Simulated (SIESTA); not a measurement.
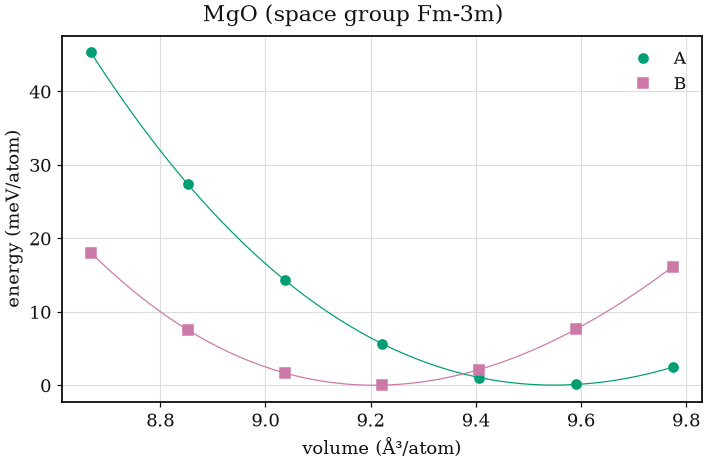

The plot gives the computed energy against volume, with one curve for each functional, for MgO (space group Fm-3m). The labels are replaced by letters. In alphabetical order the cases are: LDA; PBEsol.

Method: DFT in numerical atomic orbitals with pseudopotentials, no spin polarisation; energies at scaled volumes of the given cell, shape and fractions fixed, counted from the fit's minimum, third-order Birch-Murnaghan fit (SIESTA 5.4.2). All runs: no spin polarisation.

- k mesh: 11×11×11
- occupations: Fermi–Dirac
- smearing width: 0.05 eV
- potentials: PseudoDojo 0.4 standard, converted to PSML, two zetas on semicore shells

Q: Which letter stands for which functional?

A: A: PBEsol; B: LDA.

Note: mulliken charges mean little with such far-reaching orbitals.

Cost: 16 timed runs behind this (inputs of 2 atoms) needed 26 s to 3.4 min of wall time each (median 29 s), on one thread of Arm Neoverse V2. The hosts were shared, so the times are rough.
